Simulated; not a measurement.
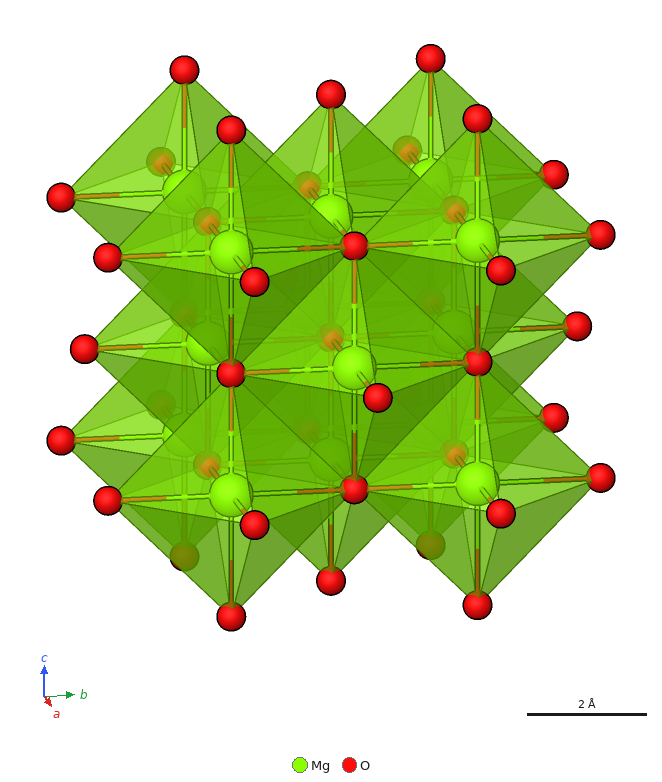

**Figure 1.** The starting structure (polyhedral view of the cell 4 times as large as that of the calculation, set on its symmetry axes, seen slightly off an axis; polyhedra are completed across the faces of the cell).

Geometry relaxation, with input and output: MgO

The run: geometry relaxation of MgO (Fm-3m, 2 atoms in the cell). Method and program: DFT PBE, scalar-relativistic, plane waves, PAW, no spin polarisation.

The structure derives from an entry of the Crystallography Open Database.

### Output
```
Engine: dft, x86_64-unknown-linux-gnu
Pseudopotentials: kind: paw
Pseudopotential: Mg, paw, valence charge 10, recommended cutoff 420 eV (normal), Mg.paw
Pseudopotential: O, paw, valence charge 6, recommended cutoff 420 eV (normal), O.paw
Functional definition: PBE
  parameter kappa = 0.804
  parameter beta = 0.06672455060314922
  exchange = pbe_x(kappa = kappa, mu = beta*pi^2/3)
  correlation = pbe_c(beta = beta)
Crystal: 2 atoms, lattice volume = 18.748 Å³
Basis set: ecut = 420 eV, 339 PW (Γ), exchange–correlation on 40×40×40 points (8 copies of the dense FFT grid, shifted against one another)
Bands: 12, of which v1, the nominal top of the filled ones, is band 8 counted from 1 (7 counted from 0)
Symmetry: 48 space group operations
Space group: Fm-3m (ITA 225), of the structure as read, at distance tolerance 2.7e-5 Å
k-points: 29 of 512
Non-local potential: Mg, projectors of the file, l = 0: 3, l = 1: 2, l = 2: 1
Non-local potential: O, projectors of the file, l = 0: 2, l = 1: 2, l = 2: 1
PAW form: soft (Blöchl's): semilocal exchange-correlation on the pseudo side does not see the compensation charge
PAW one-centre angular grid: Mg, 110 points (default); XC on 64 Gauss nodes
PAW one-centre angular grid: O, 110 points (default); XC on 64 Gauss nodes
Initial density: superposition of atomic densities (neutral atoms: chi_scale 0, normalization atom), corrected by the library's trained network
Initial wavefunctions: pseudopotential atomic-orbital guess
Functional: x = pbe(κ = 0.804, μ = 0.2195149727645171), c = pbe(β = 0.06672455060314922)
SCF iter   1: F=—  HF=-2494.132296 eV  |F-HF|=—  |Δ(HF+E_count)|=         —  Δρ=5.79e-4  dr2=8.87e-6  ethr=1.77e-3  ⟨swp⟩=5.0  Hψ=1964  notcnv=0
preconditioner: auto → none  [insulator: Δε(μ)=4.708 eV  Ē_g=18.502 eV  σ=0.100 eV  W_gap=1.00  n_scr=8 (ndim 8)  ℏωp=24.3 eV  f_vac=0.000  D(μ)=0.00/eV (n_scr^D=0)  ε∞_Penn≈2.7]
SCF iter   2: F=—  HF=-2494.132645 eV  |F-HF|=—  |Δ(HF+E_count)|=   3.49e-4  Δρ=3.90e-4  dr2=1.16e-5  ethr=5.55e-8  ⟨swp⟩=3.7  Hψ=1015  notcnv=0
SCF iter   3: F=—  HF=-2494.132663 eV  |F-HF|=—  |Δ(HF+E_count)|=   1.81e-5  Δρ=2.31e-4  dr2=3.42e-6  ethr=5.55e-8  ⟨swp⟩=2.0  Hψ=551  notcnv=0
SCF iter   4: F=—  HF=-2494.132682 eV  |F-HF|=—  |Δ(HF+E_count)|=   1.88e-5  Δρ=4.27e-5  dr2=1.59e-7  ethr=2.14e-8  ⟨swp⟩=2.0  Hψ=551  notcnv=0
iter 5 did not close the SCF: its close was put off for the readings that it lacked (scf_convergence_deferred on its scf_iter line)
SCF iter   5: F=-2494.132682 eV  HF=-2494.132682 eV  |F-HF|=1.88e-8  |Δ(HF+E_count)|=   5.23e-8  Δρ=1.26e-5  dr2=1.48e-8  ethr=9.95e-10  ⟨swp⟩=2.2  Hψ=568  notcnv=0
SCF iter   6: F=-2494.132682 eV  HF=-2494.132682 eV  |F-HF|=2.90e-9  |Δ(HF+E_count)|=   7.79e-9  Δρ=4.86e-6  dr2=2.46e-9  ethr=9.22e-11  ⟨swp⟩=1.8  Hψ=1132  notcnv=0
SCF 1 converged in 6 iterations: F = -2494.132682 eV  dr2 = 2.46e-9
  greatest PAW one-centre occupation: 1.000 electrons in one spin orbital (limit 2), on the Mg atom at site 0 (counted from 0), in its partial waves of l = 0
relax step   1: F+E_penalty+E_count = -2494.13268190 eV  Δ(F+E_penalty+E_count) = +0.000e0 eV  max|allowed force component| = 7.757e-30 eV/Å  Δτ_max = 0.0000 Å  P = +4.091 GPa  Ω = 18.748 Å³  (6 SCF iters, dr2 threshold 1.00e-7 eV, accepted)
Initial density: handed on by an earlier stage of this run
Initial wavefunctions: pseudopotential atomic-orbital guess (no wavefunctions were taken with the density)
iter 1 solved again at ethr=1.09e-7 eV; its pass at ethr=3.10e-3 eV (dr2=1.74e-5 eV) is discarded
SCF iter   1: F=—  HF=-2494.132690 eV  |F-HF|=—  |Δ(HF+E_count)|=         —  Δρ=8.10e-6  dr2=3.20e-9  ethr=1.09e-7  ⟨swp⟩=3.0  Hψ=2909  notcnv=0
eigensolver tolerance schedule: the retry pair's looser diagonalisation over-reported the residual by 5437.71 of it (diagonalisation noise at 0.24 of the residual, at the tolerance the schedule requests for it); recorded, not acted on — ethr = c·dr2/N_el stays at c = 1.0e-1
preconditioner: auto → none  [insulator: Δε(μ)=4.709 eV  Ē_g=18.502 eV  σ=0.100 eV  W_gap=1.00  n_scr=8 (ndim 8)  ℏωp=24.3 eV  f_vac=0.000  D(μ)=0.00/eV (n_scr^D=0)  ε∞_Penn≈2.7]
SCF iter   2: F=—  HF=-2494.132682 eV  |F-HF|=—  |Δ(HF+E_count)|=   8.14e-6  Δρ=4.47e-6  dr2=2.31e-9  ethr=2.00e-11  ⟨swp⟩=3.3  Hψ=762  notcnv=0
iter 3 did not close the SCF: its close was put off for the readings that it lacked (scf_convergence_deferred on its scf_iter line)
SCF iter   3: F=-2494.132682 eV  HF=-2494.132682 eV  |F-HF|=3.77e-10  |Δ(HF+E_count)|=  4.72e-10  Δρ=2.30e-6  dr2=6.25e-10  ethr=1.44e-11  ⟨swp⟩=1.9  Hψ=539  notcnv=0
iter 4 did not close the SCF: its close was put off for the readings that it lacked (scf_convergence_deferred on its scf_iter line)
SCF iter   4: F=-2494.132682 eV  HF=-2494.132682 eV  |F-HF|=6.37e-12  |Δ(HF+E_count)|=  1.73e-11  Δρ=2.61e-7  dr2=4.03e-12  ethr=3.91e-12  ⟨swp⟩=2.1  Hψ=552  notcnv=0
iter 5 did not close the SCF: its close was put off for the readings that it lacked (scf_convergence_deferred on its scf_iter line)
SCF iter   5: F=-2494.132682 eV  HF=-2494.132682 eV  |F-HF|=4.55e-13  |Δ(HF+E_count)|=  1.82e-12  Δρ=4.66e-8  dr2=1.68e-13  ethr=1.00e-12  ⟨swp⟩=1.0  Hψ=348  notcnv=0
iter 6 did not close the SCF: its close was put off for the readings that it lacked (scf_convergence_deferred on its scf_iter line)
SCF iter   6: F=-2494.132682 eV  HF=-2494.132682 eV  |F-HF|=4.55e-13  |Δ(HF+E_count)|=    0.00e0  Δρ=1.63e-8  dr2=1.63e-14  ethr=1.00e-12  ⟨swp⟩=1.0  Hψ=348  notcnv=0
SCF iter   7: F=-2494.132682 eV  HF=-2494.132682 eV  |F-HF|=4.55e-13  |Δ(HF+E_count)|=  4.55e-13  Δρ=9.00e-9  dr2=5.90e-15  ethr=1.00e-12  ⟨swp⟩=1.0  Hψ=815  notcnv=0
SCF 2 converged in 7 iterations: F = -2494.132682 eV  dr2 = 5.90e-15
relax step   2: F+E_penalty+E_count = -2494.13268190 eV  Δ(F+E_penalty+E_count) = -1.455e-9 eV  max|allowed force component| = 1.072e-29 eV/Å  Δτ_max = 0.0000 Å  P = +4.091 GPa  Ω = 18.748 Å³  stress off target by 2.09e-1 GPa  SCF on the basis re-selected at this cell (its energy is not comparable with the rows above)  (7 SCF iters)
```

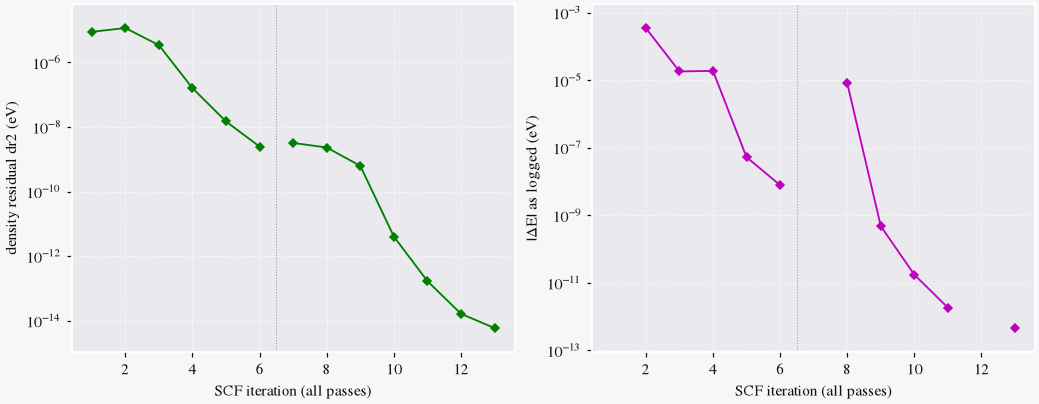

**Figure 2.** Convergence of the self-consistent field: density residual dr2 and size of the energy change against the SCF iteration. The dotted lines part the SCF passes of the relaxation: geometry steps, rejected trials and re-solves on a re-selected basis. The passes take 6 and 7 iterations.

```
basis re-selected at this cell: Δ(F+E_penalty+E_count) = -1.455e-9 eV, ΔP = +0.000 GPa vs the last step (what re-selecting the basis moved, of the pressure what is left beyond the Pulay correction that the steps carried, after the strain that the cell walked since its last selection, with what the two solves' SCF thresholds leave and, on support functions, any second-order correction that the steps lacked; it is no measure of the basis error at this ecutwfc). This SCF's stress stands 2.09e-1 GPa from its target on what of the cell is left free (relax.cell.stress_tol is 3.00e-1 GPa) and its largest allowed force component is 1.07e-29 eV/Å (relax.f_tol is 5.00e-2 eV/Å): within both
SCF converged after 7 iterations
Free energy (F): -2494.132682 eV
Harris-Foulkes:  -2494.132682 eV  (|F-HF|=4.55e-13)
Internal energy: -2494.132682 eV  (E = F + TS)
E sigma→0 (E₀):  -2494.132682 eV
Fermi energy:    10.447124 eV
--- Per-component energies (eV) ---
  E_band       = -293.270805
  E_kinetic    = 255.750036
  E_local      = -1604.633218  (includes V_loc(G=0)·N_el)
  E_nonlocal   = 142.806219
  E_hartree    = 555.152921
  E_xc         = -105.260233
  E_vxc        = -134.890699  (∫ρ·V_xc dr)
  E_paw        = -450.094052  (= ΣΔE_a)
  E_vpaw       = -62.611507  (= ΣTr[D̂ρ^β])
  E_aug_tail   = 0.002520  (compensation charges beyond the density's cutoff)
  E_ewald      = -1287.856876
  E_smearing   = -0.000000  (= −TS)
  E_closure    = -0.000000  (closes the sum)
  Σ components = -2494.132682   (vs F -2494.132682, Δ=0.00e0)
--- Forces (eV/Å), atoms counted from 1 ---
  atom   1  Mg    -0.00000000     0.00000000     0.00000000
  atom   2  O      0.00000000    -0.00000000    -0.00000000
  max |Σ_I F_I| component: 2.06e-29 eV/Å
--- Stress (GPa, compression-positive) ---
        4.091218       0.000000      -0.000000
       -0.000000       4.091218      -0.000000
        0.000000      -0.000000       4.091218
  P = ⅓ Tr σ = 4.0912 GPa (40.912 kbar)
--- Band table (eV; the first three rows and the last of 29) ---
  k-point 0: bands = ["-64.2174", "-30.9388", "-30.9388", "-30.9388", "-9.1429", "8.0915", "8.0915", "8.0915", "12.8004", "23.8927", "23.8927", "23.8927"]
  k-point 1: bands = ["-64.2162", "-30.9514", "-30.9401", "-30.9401", "-8.9755", "7.1411", "7.9892", "7.9892", "13.7133", "22.2083", "24.2477", "24.2477"]
  k-point 2: bands = ["-64.2132", "-30.9817", "-30.9431", "-30.9431", "-8.5419", "5.4464", "7.7544", "7.7544", "15.1632", "20.6568", "24.7386", "24.7386"]
  k-point 28: bands = ["-64.2061", "-30.9891", "-30.9891", "-30.9692", "-7.5522", "5.1702", "5.1702", "6.3330", "19.7290", "19.7290", "20.2311", "23.5853"]
--- Relaxed structure (1 steps of the walk, 1 accepted, 1 SCFs on fresh bases) ---
  F+E_penalty+E_count = -2494.13268190 eV   max|allowed force component| = 1.072e-29 eV/Å   (the final SCF, on the basis selected at the relaxed cell)
  cell:  # Å, volume = 18.7478 Å³
    - [0.0, 2.1085, 2.1085]
    - [2.1085, 0.0, 2.1085]
    - [2.1085, 2.1085, 0.0]
  atoms:
    - { symbol: Mg, position: [0.0, 0.0, 0.0] }
    - { symbol: O, position: [0.5, 0.5, 0.5] }
```

### Trajectory as extended XYZ (Å, eV, eV/Å), 2 frames, from step=1 to step=2
```
2
Lattice="0.0000 2.1085 2.1085 2.1085 0.0000 2.1085 2.1085 2.1085 0.0000" Properties=species:S:1:pos:R:3:forces:R:3 step=1 energy=-2494.13268 pressure_GPa=4.09
Mg    0.0000    0.0000    0.0000    0.0000   0.0000   0.0000
O     2.1085    2.1085    2.1085    0.0000   0.0000   0.0000
2
Lattice="0.0000 2.1085 2.1085 2.1085 0.0000 2.1085 2.1085 2.1085 0.0000" Properties=species:S:1:pos:R:3:forces:R:3 step=2 energy=-2494.13268 pressure_GPa=4.09
Mg    0.0000    0.0000    0.0000    0.0000   0.0000   0.0000
O     2.1085    2.1085    2.1085    0.0000   0.0000   0.0000
```

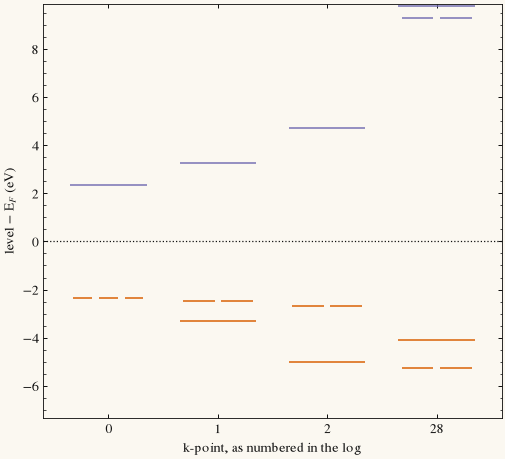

**Figure 3.** Kohn–Sham levels near the Fermi level (dotted) at the few k-points that the log prints; levels within 0.02 eV of each other stand side by side. Among these points the highest filled and lowest empty levels are 4.71 eV apart, which is the gap on the mesh.

This output came from the following input.

### Input file
```yaml
crystal:
  lattice:
    - [0.0, 2.1085, 2.1085]
    - [2.1085, 0.0, 2.1085]
    - [2.1085, 2.1085, 0.0]
  atoms:
    - { symbol: Mg, position: [0.0, 0.0, 0.0] }
    - { symbol: O, position: [0.5, 0.5, 0.5] }
basis:
  ecutwfc: 420
kpoints:
  mp_grid: { grid: [8, 8, 8] }
hamiltonian:
  xc: pbe
scf:
  occupations: { method: gaussian, width: 0.1 }
output:
  forces: true
  stress: true
  eigenvalues: true
relax:
  adjacent_minimum: "off"
  f_tol: 0.05
  max_steps: 60
  cell: { stress_tol: 0.3, p_target: 4.3 }
```

Launched with:
```bash
dft run input.yaml --threads 1 --pin off --max-ram 2560MiB --backend cpu --events-out ev --progress --plain --runs-dir out
```

### Results in brief

```tsv
quantity	value
outcome	converged
space group (tolerance 0.01 Å)	Fm-3m (225)
electrons treated	16
free energy	−2494.1327 eV
Fermi energy	10.447 eV
gap on the k-point mesh	4.71 eV
pressure	4.09 GPa
final volume	18.75 Å³
largest force (length of the vector) at the end	under 0.001 eV/Å
final cell	a = 2.982 Å, b = 2.982 Å, c = 2.982 Å, α = 60.00°, β = 60.00°, γ = 60.00°
hardware	1 thread of Intel Xeon @ 2.50GHz (Skylake/Cascade Lake), 64 GiB of memory available, shared host
wall time	1.7 s
peak memory	0.31 GiB
```
